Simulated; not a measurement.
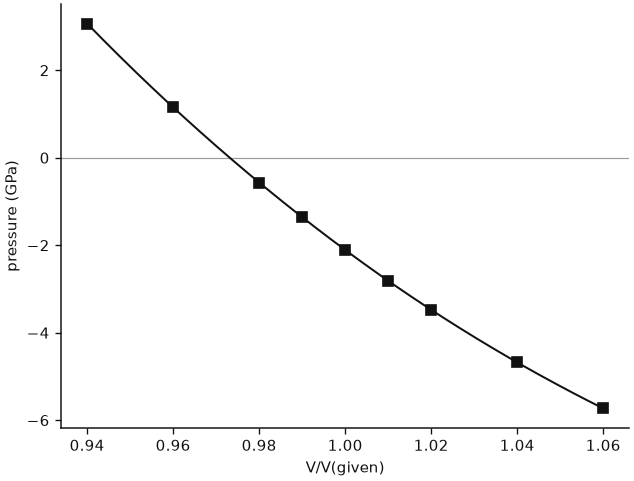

**Figure.** Pressure against V/V(given) for Al, space group Fm-3m (No. 225).

V(given) is 16.58 Å³/atom.

The pressure falls from 3.069 GPa at V/V(given) 0.94 to −5.729 GPa at 1.06, and changes sign near 0.97. The volume at zero pressure from a fit of the pressures is 16.1 Å³/atom. The bulk modulus from that fit is 82.3 GPa.

Computed with an electronic-structure code: periodic Kohn-Sham DFT of a crystal at fixed atoms, scaled to the stated factor times the given cell; pressure positive in compression. Level: PBEsol.

```
       setting            value
        method  frozen-core PAW
    relativity           scalar
        k mesh         14×14×14
   occupations      Fermi–Dirac
smearing width          0.05 eV
   wave cutoff           420 eV
       PAW set           soft_2
```

Cell as given: a = 2.862 Å, b = 2.862 Å, c = 2.862 Å, α = 60.00°, β = 60.00°, γ = 60.00°; 1 atom.

Keep in mind: PAW files made with PBE.

Input of one of the runs behind the figure:
```
crystal:
  lattice:
    - [0.0, 2.02398, 2.02398]
    - [2.02398, 0.0, 2.02398]
    - [2.02398, 2.02398, 0.0]
  atoms:
    - { symbol: Al, position: [0.0, 0.0, 0.0] }
kpoints:
  mp_grid: { grid: [14, 14, 14] }
  band_path:
    path:
      - [0.0, 0.0, 0.0]
      - [0.5, 0.0, 0.5]
      - [0.625, 0.25, 0.625]
      - [0.375, 0.375, 0.75]
      - [0.0, 0.0, 0.0]
      - [0.5, 0.5, 0.5]
      - [0.5, 0.25, 0.75]
      - [0.5, 0.0, 0.5]
    npoints: 14
scf:
  occupations: { method: fermi_dirac, width: 0.05 }
hamiltonian:
  xc: pbesol
  pseudopotentials: { kind: paw }
output:
  forces: true
  stress: true
  eigenvalues: true
  efg: { contact_densities: true }
  populations: true
  bader: true
  dos: { projected: true, de: 0.2, e_range: [-14, 8] }
  write_density: true
  write_potential: true
  elf: true
  volumetric_format: npy
```

Command:
```bash
dft run input.yaml --threads 1 --pin off --max-ram 3072MiB --backend cpu --events-out ev --progress --plain --runs-dir out
```

Time and hardware: 9 timed runs behind this took 1 to 3.8 s of wall time each (median 1 s), on one thread of Arm Neoverse V2. The hosts were shared, and the program was a development build.
